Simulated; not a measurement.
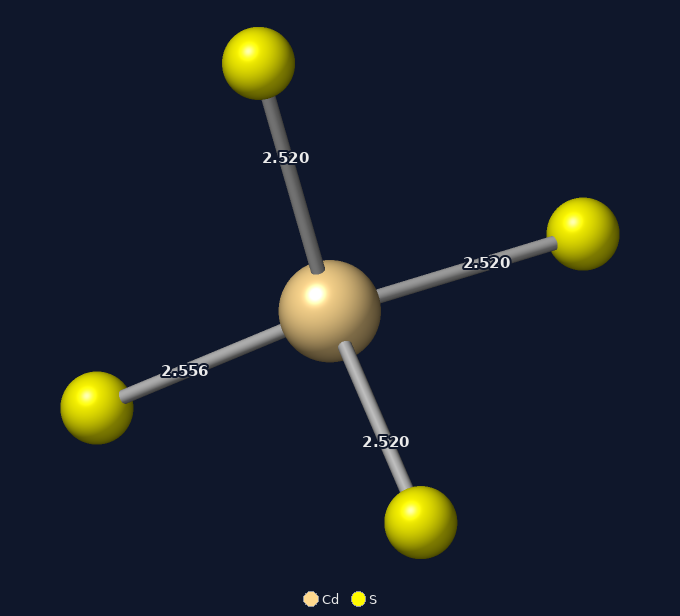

The surroundings of site Cd1 (at 0.333, 0.667, 0.506) in ZnCdS₂ (P3m1), with bond lengths in Å.

The cell is taken from the end point of a relaxation with DFT PBE, scalar-relativistic, plane waves, PAW.

```xyz
4
Lattice="4.0061 0.0000 0.0000 -2.0031 3.4694 0.0000 0.0000 0.0000 6.6239" Properties=species:S:1:pos:R:3 pbc="T T T"
Zn    0.0000    0.0000    6.6232
Cd    0.0000    2.3130    3.3498
S     0.0000    2.3130    5.9055
S     0.0000    0.0000    2.3505
```

Bond valence s = exp((R0 − d)/b), R0 fitted to published crystal structures with b = 0.37 Å; R0 in Å: Cd2+–S 2.282.

Question: Calculate the bond-valence sum of Cd1 from the bonds drawn.

Answer: 3 × 0.526 + 1 × 0.477 = 2.05 v.u., against a formal valence of 2: a close match.

Further R0 (Å): Zn2+–S 2.088.

Question: And over the whole structure?

Answer:
```
site              x, y, z  formal valence  bond-valence sum  difference
 Zn1  0.000, 0.000, 0.000              +2              1.72       -0.28
 Cd1  0.333, 0.667, 0.506              +2              2.08        0.08
  S1  0.333, 0.667, 0.892              −2              1.71       -0.29
  S2  0.000, 0.000, 0.355              −2              2.08        0.08
```

These sums include all anions within 5 Å. The global instability index (root mean square of the differences over all atoms) is 0.21 v.u.: above 0.2, which by the usual rule of thumb marks a strained structure, or a parameter that doesn't suit the bond. Cells relaxed with PBE tend to have slightly long bonds, which would lower such sums; a cell held at other lengths needn't follow.

Cost: the PBE cell relaxation behind this (8 atoms in its input) took 95 s of wall time on one thread of Arm Neoverse V1, with a peak memory of 0.55 GiB. Command: `dft run input.yaml --threads 1 --pin off --max-ram 2560MiB --backend cpu --events-out ev --progress --plain --runs-dir out`. The host was shared with other jobs. The program was a development build.
